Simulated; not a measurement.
System: Ag, space group Fm-3m (No. 225).

Structure:
```xyz
1
Lattice="0.0000 2.0736 2.0736 2.0736 0.0000 2.0736 2.0736 2.0736 0.0000" Properties=species:S:1:pos:R:3 pbc="T T T"
Ag    0.0000    0.0000    0.0000
```

Computed with an electronic-structure code: third-order Birch-Murnaghan fit to density functional energies at scaled volumes of the given relaxed cell, shape and atoms relaxed at each volume (as far as symmetry leaves them free); energies count from the fitted minimum; plane waves with PAW datasets, Γ-centred k mesh. Level: PBE, no spin polarisation.

```csv
setting,value
wave cutoff,420 eV
k mesh,18×18×18
occupations,Gaussian
smearing width,0.1 eV
```

Describe the result: the energy above the minimum and pressure against volume. The volume takes the values 16.762, 17.297, 17.832, 18.367, 18.902 Å³/atom.

A third-order Birch–Murnaghan fit gives V0 = 17.83 Å³/atom, B0 = 92 GPa and B′ = 6.0. The energy above the minimum is 21.2 meV/atom at volume 16.762 Å³/atom and 16.1 meV/atom at 18.902 Å³/atom; the lowest computed point is at volume 17.832 Å³/atom (0.0 meV/atom), and no other minimum shows. The pressure falls from 6.83 GPa at volume 16.762 Å³/atom to −4.49 GPa at 18.902 Å³/atom, and changes sign near 17.83 Å³/atom. The solid is metallic at every point.

```json
{"volume (Å³/atom)": "16.762", "energy above the minimum (meV/atom)": "21.2", "pressure (GPa)": "6.83"}
{"volume (Å³/atom)": "17.297", "energy above the minimum (meV/atom)": "4.9", "pressure (GPa)": "3.07"}
{"volume (Å³/atom)": "17.832", "energy above the minimum (meV/atom)": "0.0", "pressure (GPa)": "0.01"}
{"volume (Å³/atom)": "18.367", "energy above the minimum (meV/atom)": "4.3", "pressure (GPa)": "-2.48"}
{"volume (Å³/atom)": "18.902", "energy above the minimum (meV/atom)": "16.1", "pressure (GPa)": "-4.49"}
```

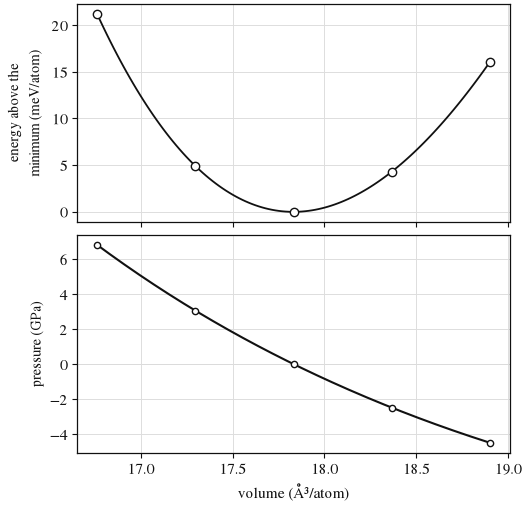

Wall-clock times, where recorded: PBE single point (4 runs), 1.8 to 2.7 s each; PBE cell relaxation, 13 s. They ran on one thread of Intel Xeon Platinum 8375C (Ice Lake). Launch command: `dft run input.yaml --threads 1 --pin off --max-ram 2560MiB --backend cpu --events-out ev --progress --plain --runs-dir out`. The times give a sense of scale, and aren't a controlled comparison. The hosts were shared with other jobs. The program was a development build.
